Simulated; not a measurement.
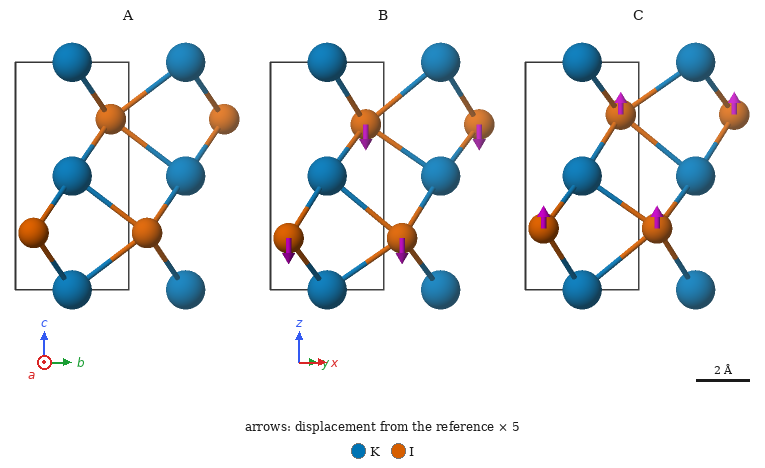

A scan of crystalline KI (Cmcm): the whole I sublattice is shifted rigidly, along Cartesian [0 0 1], all else fixed. Style: ball-and-stick. Shown: the cell of the calculation, repeated 2 × 2 × 1 with one cell outlined, along the a axis. Purple arrows: displacements from the reference.

Method: DFT PBE, scalar-relativistic, plane waves, PAW. (plane-wave cutoff 420 eV; k-point mesh 6 × 6 × 4; occupations gaussian; smearing width 0.05 eV; no spin polarisation). Energies (free energies at the smearing named) are counted from the cell as listed in its source, which wasn't relaxed.

Q: Order these geometries by energy, lowest first.

A: Lowest first: A (the displacement 0.00 Å, 0.0 meV/cell), C (the displacement 0.175 Å, 27.7 meV/cell), B (the displacement −0.20 Å, 36.2 meV/cell). Over the whole scan: of the computed points the lowest is at the displacement 0.00 Å, 0.0 meV/cell. At the ends of the scan the energy is 36.2 meV/cell (−0.20 Å) and 36.2 meV/cell (0.20 Å). A fit over the points gives a curvature at zero of about 1.8 eV/Å² per cell. The well is symmetric. At the highest point the shortest interatomic distance is 3.47 Å, against 3.59 Å in the reference. The distortion takes the space group from Cmcm to Cmc2_1.

Time and hardware: 6 of the runs behind this (PBE single point; inputs of 4 atoms) needed 14 to 19 s of wall time each (median 18 s), on one thread (processor not recorded). The program was a development build.
